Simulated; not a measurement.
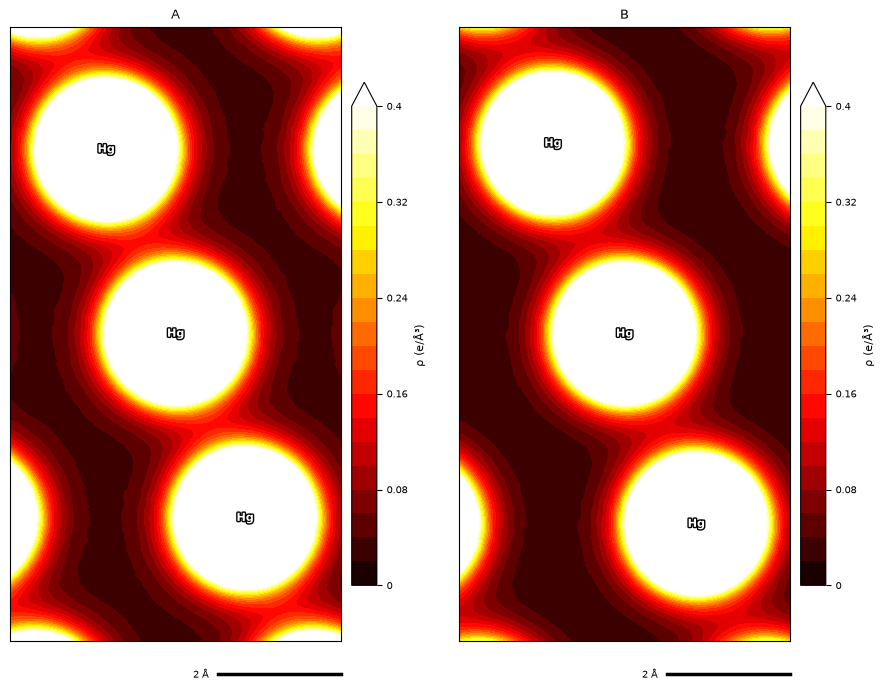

Hg. The valence charge density (pseudo) of two cells that differ in size, on the (11̄0) plane of each (indices in the axes of the calculation cell), at one length scale and on one colour scale: B has 31.8 Å³ an atom and A 28.9.

These are results of DFT PBE, scalar-relativistic, plane waves, PAW, not measurements.

What changes from the larger cell to the smaller?

Answer. From the larger cell to the smaller, one Hg–Hg contact goes from 3.31 to 3.20 Å, and the density at its midpoint from 0.13 to 0.15 e/Å³; the pressure goes from −0.7 to 0.0 GPa.

Cost: of two timed runs behind this (inputs of 2 atoms), the shorter needed 47 s of wall time and the longer 77 s, on one thread of Arm Neoverse V2. The hosts were shared with other jobs. The program was a development build.
